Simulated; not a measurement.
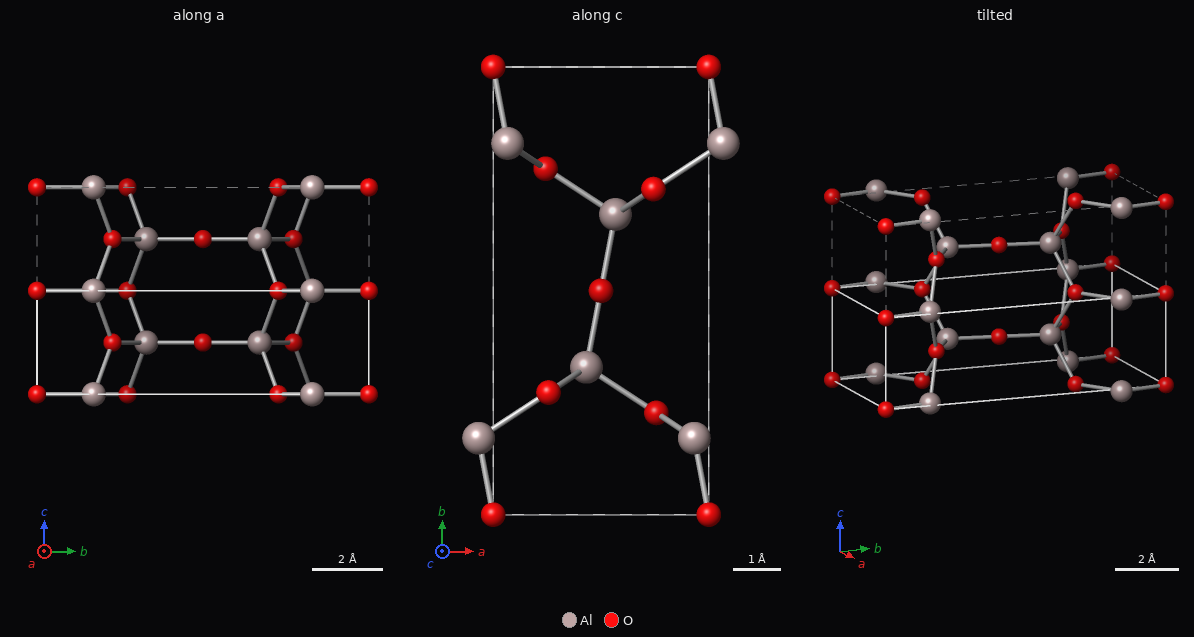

Structure drawing (ball-and-stick), viewed along the a axis, along the c axis and slightly off an axis. Shown are 1×1×2 repeats of the conventional unit cell, one of them outlined in solid lines. Cell: a = 4.629 Å, b = 9.609 Å, c = 2.995 Å, α = 90.00°, β = 90.00°, γ = 90.00°.

State composition, symmetry and coordination.

Composition: Al$_{2}$O$_{3}$. It belongs to space group Pnnm (No. 58) and has a primitive orthorhombic lattice. The cell has 10 atoms, namely 4 Al, 6 O. Each Al atom is coordinated by four O in a distorted tetrahedral arrangement at about 1.7 to 1.8 Å. O takes two kinds of site: 4g with three Al in a distorted trigonal planar arrangement at about 1.8 Å; 2a with two Al in a linear arrangement at about 1.7 Å. The bonds build a three-dimensional framework.

The model was built from a structure listed in the Materials Project. The cell was then strained or its atoms displaced on purpose. It went into a calculation with the program.

A run of the r2SCAN single point behind this (10 atoms in its input) took 18 s of wall time on 2 threads of Intel Xeon Platinum 8259CL (Skylake/Cascade Lake), with a peak memory of 0.84 GiB. The host was shared, and the program was a development build.
